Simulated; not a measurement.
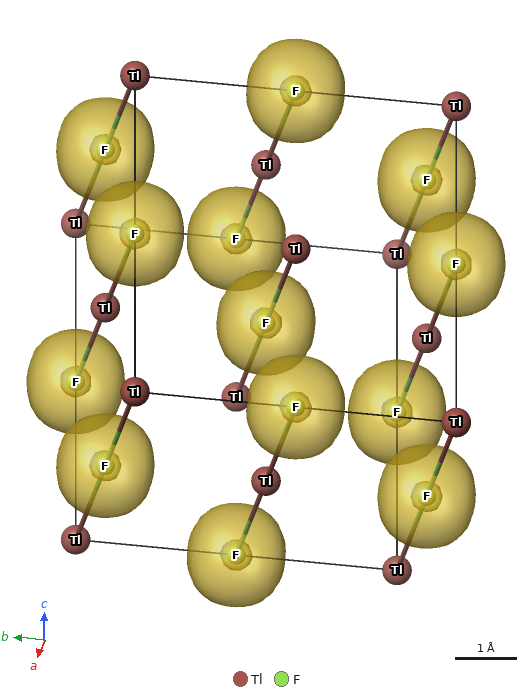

*TlF. Isosurface of the electron localisation function at 0.65 (yellow), seen at an oblique angle. Core shells and regions of very low density are left out. Sticks mark near contacts.*

Space group Fmmm; computed pressure about 7 GPa in this cell.

All numbers below come from Kohn-Sham DFT of a periodic cell, PBE, built-in PAW.

```
CELL_PARAMETERS angstrom
5.07426 0.00000 0.00000
0.00000 5.38283 0.00000
0.00000 0.00000 5.95588
ATOMIC_POSITIONS crystal
Tl 0.00000 0.00000 0.00000
Tl 0.50000 0.50000 0.00000
Tl 0.50000 0.00000 0.50000
Tl 0.00000 0.50000 0.50000
F 0.50000 0.00000 0.00000
F 0.00000 0.50000 0.00000
F 0.00000 0.00000 0.50000
F 0.50000 0.50000 0.50000
```

Question: What do the ELF domains correspond to?

Answer: At this value the surface marks out four regions wrapped around F (the valence shell of each), counted in one cell of 8 atoms. Regions shared between cells count once. Profiles from the grid: Tl–F (2.54 Å): the ELF is about 0.15 at the midpoint: no shared electron pair shows on this line.

Question: Does the calculation make it a metal, or give it a gap?

Answer: It is gapped, with a Kohn–Sham gap of 1.7 eV at the computed k-points (the band edges may lie off the mesh, which would make the gap smaller).

The PBE single point behind this (2 atoms in its input) took 1.4 s (wall time) on 2 threads of Arm Neoverse V2, with a peak memory of 0.34 GiB. The command was `dft run input.yaml --threads 2 --pin off --max-ram 5120MiB --backend cpu --events-out ev --progress --plain --runs-dir out`. The host was shared, and the program was a development build.
